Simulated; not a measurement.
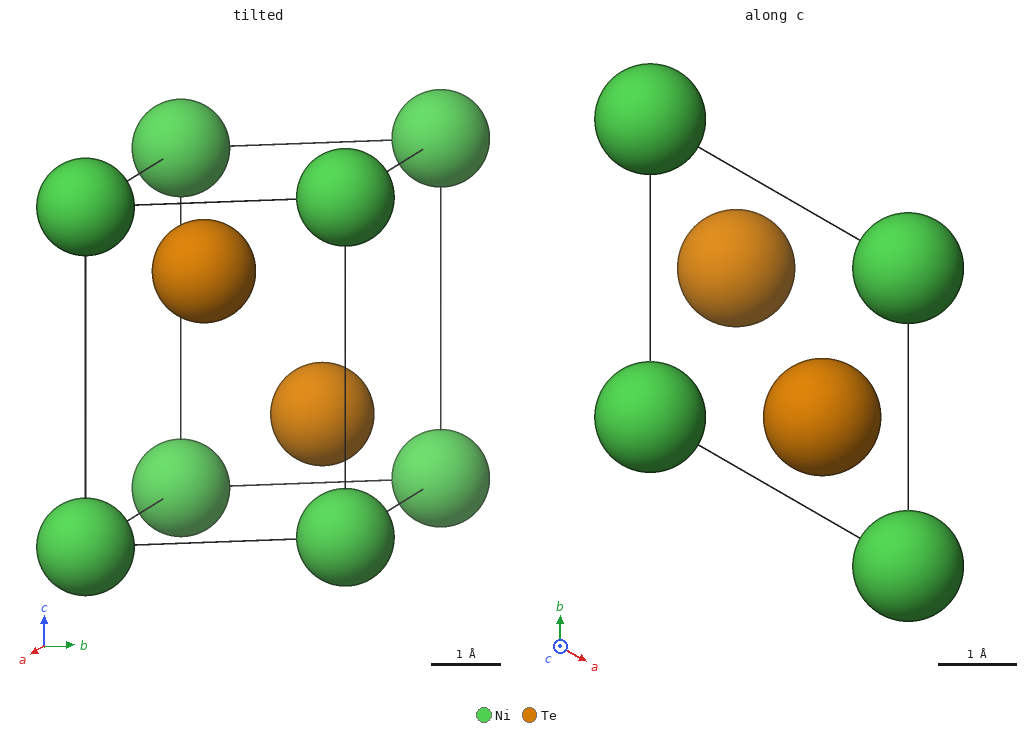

The figure gives a spheres-only picture of the atoms, viewed slightly off an axis and along the c axis. One conventional unit cell is framed, with atoms on its boundary repeated. Cell: a = 3.84 Å, b = 3.84 Å, c = 5.12 Å, α = 90.00°, β = 90.00°, γ = 120.00°.

Provenance: a structure as deposited in the Crystallography Open Database. Earlier steps of the study may have refined or changed the cell and positions. It was run through an electronic-structure code as a DFT input.

> In words:

This is NiTe2. The atoms follow space group P-3m1 (No. 164); the Bravais lattice is primitive hexagonal. It adopts the structure known as cadmium iodide (CdI₂, 1T) type. In the cell are 1 Ni, 2 Te, which makes 1 formula unit. Ni bonds to six Te in a distorted octahedral arrangement at about 2.6 Å. Te is linked to three Ni in a trigonal pyramidal arrangement at about 2.6 Å.

Method: DFT LDA, scalar-relativistic, plane waves, PAW; E_cut = 420 eV, 12×12×8 k-mesh, Gaussian smearing of 0.1 eV, no spin polarisation (a spin-restricted run, not always the ground state).

> Is the electronic structure metallic or gapped?

No gap: in this calculation bands cross the Fermi level.

> What charge does Bader's analysis assign to each element?

Ni -0.08 e; Te +0.04 e.

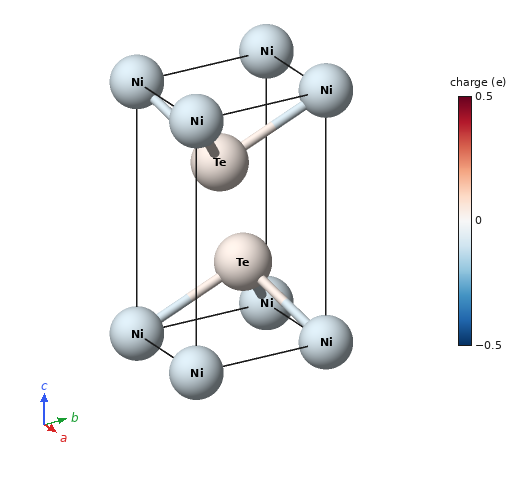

The atoms coloured by those charges. The run's cell of 3 atoms is drawn.

> Is this the optimised geometry for these settings?

No. The largest force is 0.36 eV/Å, on Te. The pressure is -3.0 GPa, so the cell would contract.

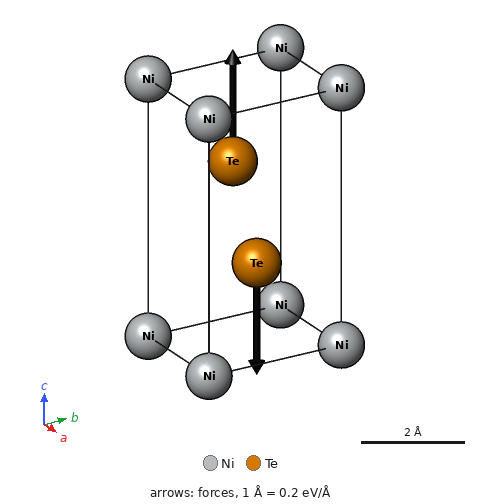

The forces as arrows. The run's cell of 3 atoms is drawn.

Time and hardware: the LDA single point behind this (3 atoms in its input) took 67 s of wall time on one thread of Arm Neoverse V1, with a peak memory of 0.67 GiB. Command: `dft run input.yaml --threads 1 --pin off --max-ram 2560MiB --backend cpu --events-out ev --progress --plain --runs-dir out`. The host was shared, and the program was a development build.
